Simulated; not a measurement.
# SiC: one change and its effect

System: SiC (F-43m, 2 atoms in the cell).
Method of run 1: Kohn-Sham DFT of a periodic cell, revPBE with D3(BJ), built-in PAW, no spin polarisation.

The structure derives from an entry of the Crystallography Open Database. Text and figures count atoms from 1; the logs count them from 0 in places.

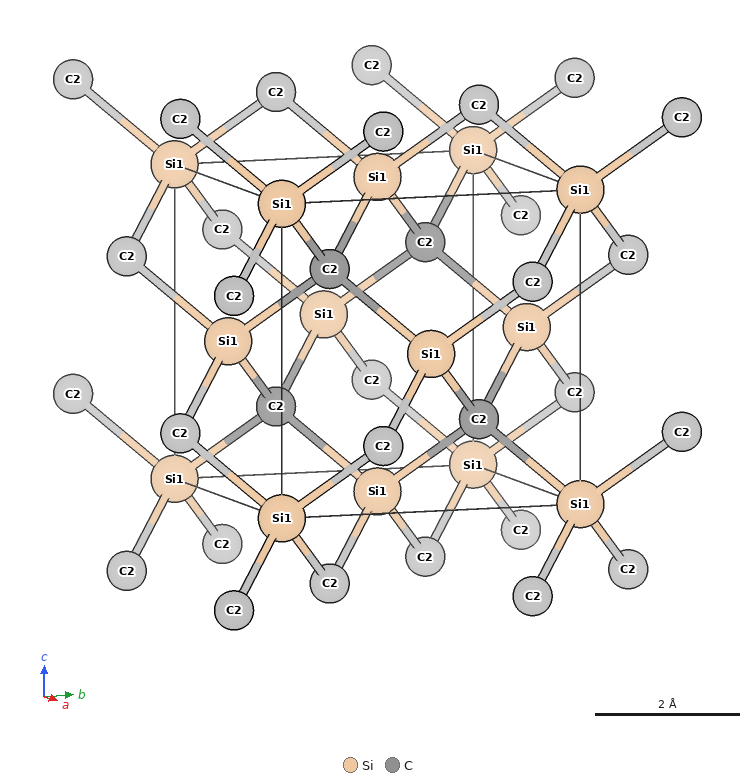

Figure 1. The structure as given in the input (ball-and-stick view of the cell 4 times as large as that of the calculation, set on its symmetry axes, seen slightly off an axis; neighbours outside the cell are drawn fainter; atoms are numbered from 1 in the order of the input).

### Input file, run 1
```yaml
crystal:
  lattice:
    - [0.0, 2.2076743409, 2.2076743409]
    - [2.2076743409, 0.0, 2.2076743409]
    - [2.2076743409, 2.2076743409, 0.0]
  atoms:
    - { symbol: Si, position: [0.0, 0.0, 0.0] }
    - { symbol: C, position: [0.75, 0.75, 0.75] }
hamiltonian:
  xc: revpbe
  pseudopotentials: { kind: paw }
  dispersion: d3bj
kpoints:
  mp_grid: { grid: [10, 10, 10] }
scf:
  occupations: { method: fermi_dirac, width: 0.05 }
output:
  forces: true
  stress: true
  eigenvalues: true
  write_density: true
  write_potential: true
  elf: true
  volumetric_format: npy
```

Command:
```bash
dft run input.yaml --threads 2 --pin off --max-ram 5120MiB --backend cpu --events-out ev --progress --plain --runs-dir out
```

Hardware: 2 threads of Intel Xeon @ 2.60GHz (Ice Lake), 24 GiB of memory available, shared host.

### Output, shortened to warnings, some set-up lines, iterations and results (run 1)
```
Basis set: ecut = 420 eV, 411 PW (Γ), exchange–correlation on 48×48×48 points (8 copies of the dense FFT grid, shifted against one another)
Symmetry: 24 space group operations
k-points: 47 of 1000 (time reversal used)
Initial density: superposition of atomic densities (neutral atoms: chi_scale 0, normalization atom), corrected by the library's trained network
[...]
SCF iter   1: F=—  HF=-891.426690 eV  |F-HF|=—  |Δ(HF+E_count)|=         —  Δρ=3.27e-3  dr2=1.72e-3  ethr=1.77e-3  ⟨swp⟩=5.8  Hψ=3082  notcnv=0
SCF iter   2: F=—  HF=-891.426385 eV  |F-HF|=—  |Δ(HF+E_count)|=   3.05e-4  Δρ=1.03e-3  dr2=1.79e-4  ethr=2.15e-5  ⟨swp⟩=1.9  Hψ=895  notcnv=0
SCF iter   3: F=—  HF=-891.426366 eV  |F-HF|=—  |Δ(HF+E_count)|=   1.95e-5  Δρ=5.10e-4  dr2=2.20e-5  ethr=2.24e-6  ⟨swp⟩=2.2  Hψ=568  notcnv=0
SCF iter   4: F=—  HF=-891.426375 eV  |F-HF|=—  |Δ(HF+E_count)|=   8.95e-6  Δρ=1.56e-4  dr2=1.92e-6  ethr=2.75e-7  ⟨swp⟩=2.2  Hψ=572  notcnv=0
SCF iter   5: F=-891.426377 eV  HF=-891.426377 eV  |F-HF|=6.06e-8  |Δ(HF+E_count)|=   1.98e-6  Δρ=2.28e-5  dr2=3.68e-8  ethr=2.40e-8  ⟨swp⟩=2.3  Hψ=544  notcnv=0
SCF iter   6: F=-891.426377 eV  HF=-891.426377 eV  |F-HF|=6.00e-10  |Δ(HF+E_count)|=   7.12e-8  Δρ=1.57e-6  dr2=1.53e-10  ethr=4.60e-10  ⟨swp⟩=5.0  Hψ=1857  notcnv=0
SCF 1 converged in 6 iterations: F = -891.426377 eV  dr2 = 1.53e-10
SCF converged after 6 iterations
Free energy (F): -891.426377 eV
Harris-Foulkes:  -891.426377 eV  (|F-HF|=6.00e-10)
Internal energy: -891.426377 eV  (E = F + TS)
E sigma→0 (E₀):  -891.426377 eV
Entropy (-TS):   -0.000000 eV (-0.000 meV/atom)
Fermi energy:    9.789888 eV
--- Per-component energies (eV) ---
  E_band       = 26.158967
  E_kinetic    = 133.547396
  E_local      = -105.869180  (includes V_loc(G=0)·N_el)
  E_nonlocal   = 50.479237
  E_hartree    = 32.444078
  E_xc         = -104.935408
  E_vxc        = -108.430738  (∫ρ·V_xc dr)
  E_paw        = -614.823873  (= ΣΔE_a)
  E_vpaw       = -8.455977  (= ΣTr[D̂ρ^β])
  E_aug_tail   = 0.000012  (compensation charges beyond the density's cutoff)
  E_ewald      = -281.084871
  E_disp       = -1.153137  (pairwise vdW)
  E_core_change = -0.030633  (= ΣΔE_core)
  E_smearing   = -0.000000  (= −TS)
  E_closure    = 0.000000  (closes the sum)
  Σ components = -891.426377   (vs F -891.426377, Δ=0.00e0)
--- Forces (eV/Å), atoms counted from 1 ---
  atom   1  Si    -0.00000000     0.00000000     0.00000000
  atom   2  C      0.00000000    -0.00000000     0.00000000
  max |Σ_I F_I| component: 1.85e-16 eV/Å
--- Stress (GPa, compression-positive) ---
      -11.324472      -0.000000      -0.000000
        0.000000     -11.324472       0.000000
       -0.000000       0.000000     -11.324472
  P = ⅓ Tr σ = -11.3245 GPa (-113.245 kbar)
```

Run 2 used a changed input.

### The two runs side by side

| quantity | run 1 | run 2 |
| --- | --- | --- |
| outcome | converged | converged |
| free energy per atom (eV) | −445.7132 | −443.8656 |
| gap on the mesh (eV) | 1.40 | 1.39 |
| pressure (GPa) | −11.32 | −9.24 |
| largest force (eV/Å) | 0.000 | 0.000 |
| SCF iterations | 6 | 6 |
| irreducible k-points | 47 | 47 |
| plane waves at Γ | 411 | 411 |
| wall time (shared host) | 1.3 s | 0.65 s |

Which change of the input explains these differences?

The change (lines with − go, lines with + come):
```diff
-  xc: revpbe
+  xc: pbe
```

The total energies belong to different methods, so their difference says nothing on which is more stable or more accurate. The pressure goes from −11.32 to −9.24 GPa. The functional changes from revPBE to PBE. The number of SCF iterations is the same.

### Output, shortened to warnings, some set-up lines, iterations and results (run 2)
```
Basis set: ecut = 420 eV, 411 PW (Γ), exchange–correlation on 48×48×48 points (8 copies of the dense FFT grid, shifted against one another)
Symmetry: 24 space group operations
k-points: 47 of 1000 (time reversal used)
Initial density: superposition of atomic densities (neutral atoms: chi_scale 0, normalization atom), corrected by the library's trained network
[...]
SCF iter   1: F=—  HF=-887.731337 eV  |F-HF|=—  |Δ(HF+E_count)|=         —  Δρ=2.63e-3  dr2=1.67e-3  ethr=1.77e-3  ⟨swp⟩=5.9  Hψ=3095  notcnv=0
SCF iter   2: F=—  HF=-887.731127 eV  |F-HF|=—  |Δ(HF+E_count)|=   2.10e-4  Δρ=1.00e-3  dr2=1.59e-4  ethr=2.09e-5  ⟨swp⟩=1.8  Hψ=891  notcnv=0
SCF iter   3: F=—  HF=-887.731116 eV  |F-HF|=—  |Δ(HF+E_count)|=   1.13e-5  Δρ=3.79e-4  dr2=8.98e-6  ethr=1.99e-6  ⟨swp⟩=2.6  Hψ=550  notcnv=0
SCF iter   4: F=—  HF=-887.731145 eV  |F-HF|=—  |Δ(HF+E_count)|=   2.92e-5  Δρ=4.52e-5  dr2=4.40e-7  ethr=1.12e-7  ⟨swp⟩=2.2  Hψ=543  notcnv=0
SCF iter   5: F=-887.731145 eV  HF=-887.731145 eV  |F-HF|=1.67e-9  |Δ(HF+E_count)|=   1.26e-7  Δρ=3.26e-6  dr2=1.36e-9  ethr=5.49e-9  ⟨swp⟩=2.2  Hψ=533  notcnv=0
SCF iter   6: F=-887.731145 eV  HF=-887.731145 eV  |F-HF|=2.23e-11  |Δ(HF+E_count)|=   2.31e-9  Δρ=5.62e-7  dr2=5.64e-11  ethr=1.70e-11  ⟨swp⟩=4.6  Hψ=1692  notcnv=0
SCF 1 converged in 6 iterations: F = -887.731145 eV  dr2 = 5.64e-11
SCF converged after 6 iterations
Free energy (F): -887.731145 eV
Harris-Foulkes:  -887.731145 eV  (|F-HF|=2.23e-11)
Internal energy: -887.731145 eV  (E = F + TS)
E sigma→0 (E₀):  -887.731145 eV
Entropy (-TS):   -0.000000 eV (-0.000 meV/atom)
Fermi energy:    9.708590 eV
--- Per-component energies (eV) ---
  E_band       = 25.607354
  E_kinetic    = 133.631853
  E_local      = -106.802865  (includes V_loc(G=0)·N_el)
  E_nonlocal   = 51.376476
  E_hartree    = 32.446128
  E_xc         = -104.809884
  E_vxc        = -108.466348  (∫ρ·V_xc dr)
  E_paw        = -611.908813  (= ΣΔE_a)
  E_vpaw       = -9.023974  (= ΣTr[D̂ρ^β])
  E_aug_tail   = 0.000012  (compensation charges beyond the density's cutoff)
  E_ewald      = -281.084871
  E_disp       = -0.579183  (pairwise vdW)
  E_smearing   = -0.000000  (= −TS)
  E_closure    = 0.000000  (closes the sum)
  Σ components = -887.731145   (vs F -887.731145, Δ=0.00e0)
--- Forces (eV/Å), atoms counted from 1 ---
  atom   1  Si    -0.00000000     0.00000000     0.00000000
  atom   2  C      0.00000000     0.00000000    -0.00000000
  max |Σ_I F_I| component: 1.85e-16 eV/Å
--- Stress (GPa, compression-positive) ---
       -9.235261       0.000000      -0.000000
       -0.000000      -9.235261       0.000000
       -0.000000       0.000000      -9.235261
  P = ⅓ Tr σ = -9.2353 GPa (-92.353 kbar)
```

For run 1: Points of doubt noted for this run: forces on files of another functional. The cell is under a tension of 11.3 GPa at this level, so it is not at its volume of zero pressure. For run 2: The cell is under a tension of 9.2 GPa at this level, so it is not at its volume of zero pressure.
